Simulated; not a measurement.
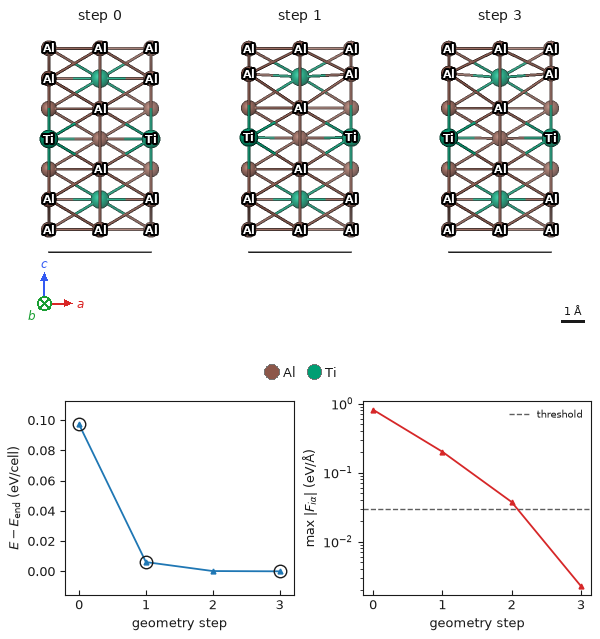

Frames of a constrained relaxation of a slab of composition Ti$_{3}$Al$_{11}$ (cut from the I4/mmm phase), marked on the history of the run. The picture is a ball-and-stick view of the cell of the calculation, outlined in the plane, without the vacuum, seen along the b axis.

Case: clean slab, lower half held. The slab is the (1 1 0) face of TiAl3. 6 atoms are held fixed.

Method: DFT PBE+D3(BJ), scalar-relativistic, plane waves, PAW. Set-up: plane-wave cutoff 420 eV; k-point mesh 7 × 7 × 1; occupations gaussian; smearing width 0.1 eV; no spin polarisation; dipole correction; atoms relaxed in a fixed cell; force threshold 0.03 eV/Å; at most 70 steps.

**Describe the path.**

After 3 geometry steps the energy has fallen by 97.3 meV per cell of the calculation. The largest force component left free by the constraints goes from 0.82 to 0.0023 eV/Å. An Al atom moves most: 0.22 Å along the normal (+c). By element the largest moves are Al 0.22 Å, Ti 0.06 Å. The lattice vectors keep their values. Among the contacts that change: Al–Ti 2.683 → 2.849 Å, Al–Al 2.848 → 2.744 Å, Al–Al 2.848 → 2.946 Å, Al–Ti 2.683 → 2.739 Å. From step 0 to 1: an Al atom moves most (0.20 Å), energy −91.1 meV per cell of the calculation. From step 1 to 3: a Ti atom moves most (0.03 Å), energy −6.1 meV per cell of the calculation.

A run of the PBE+D3(BJ) relaxation behind this (14 atoms in its input) took 2.2 min (wall time) on 2 threads of Intel Xeon at 2.7 GHz, with a peak memory of 0.96 GiB. Command: `dft run input.yaml --threads 2 --pin off --max-ram 5120MiB --backend cpu --events-out ev --progress --plain --runs-dir out`. The host was shared with other jobs. The program was a development build.
